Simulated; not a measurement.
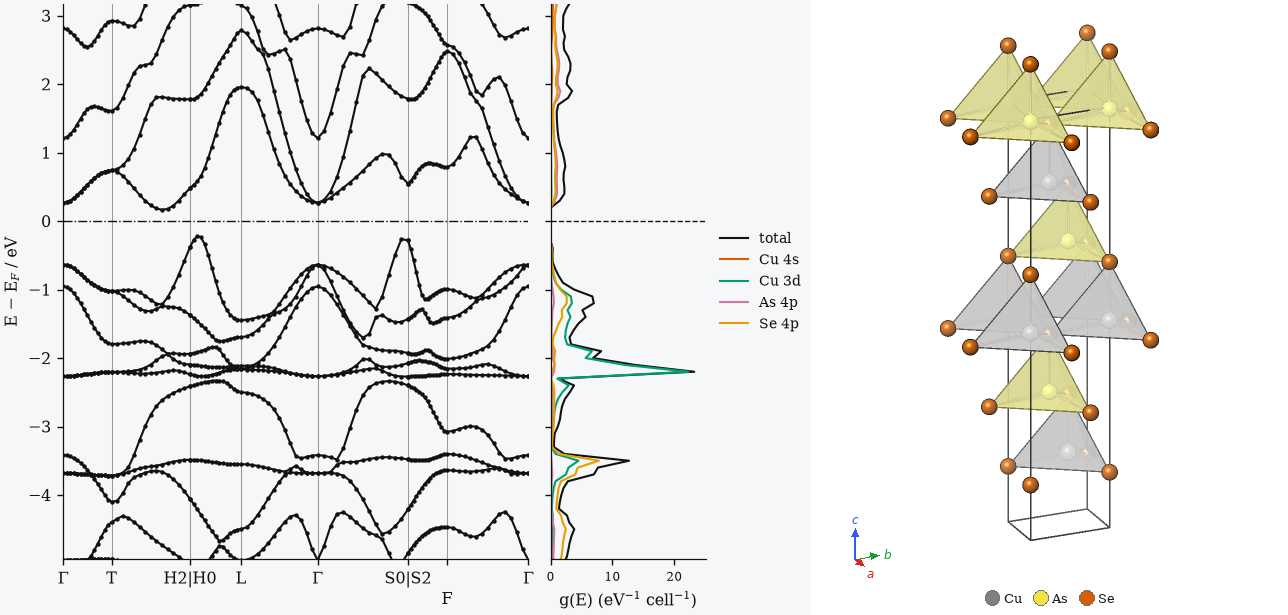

Band structure and density of states, beside the structure. Energies are counted from the Fermi level. The partial curves are projected on Löwdin-orthogonalised atomic shells.

System: CuAsSe2, space group R3m (No. 160), 4 atoms in the cell.

DFT r2SCAN, scalar-relativistic, plane waves, PAW, spin-polarised, 9×9×9 k mesh, 500 eV cutoff, Gaussian smearing of 0.02 eV.

> What does the band structure say about the gap?

The material is gapped. The gap along this path is 0.39 eV and indirect, from the valence-band top between H0 and L to the conduction-band bottom between T and H2; the smallest direct gap is 0.80 eV, between H0 and L.

> What is the character of the states on either side of the gap?

By projected weight, the top eV of the valence band is Cu 3d (45 %) and Se 4p (40 %); the bottom eV of the conduction band is As 4p (50 %) and Se 4p (35 %).

The run may have settled in a state above the lowest, so this need not be the ground state. Some starting moments didn't survive the run.

Timing: the r2SCAN single point behind this (4 atoms in its input) took 8.9 min of wall time on one thread (processor not recorded). Launch command: `dft run input.yaml --threads 1 --pin off --max-ram 2560MiB --backend cpu --events-out ev --progress --plain --runs-dir out`. The program was a development build.
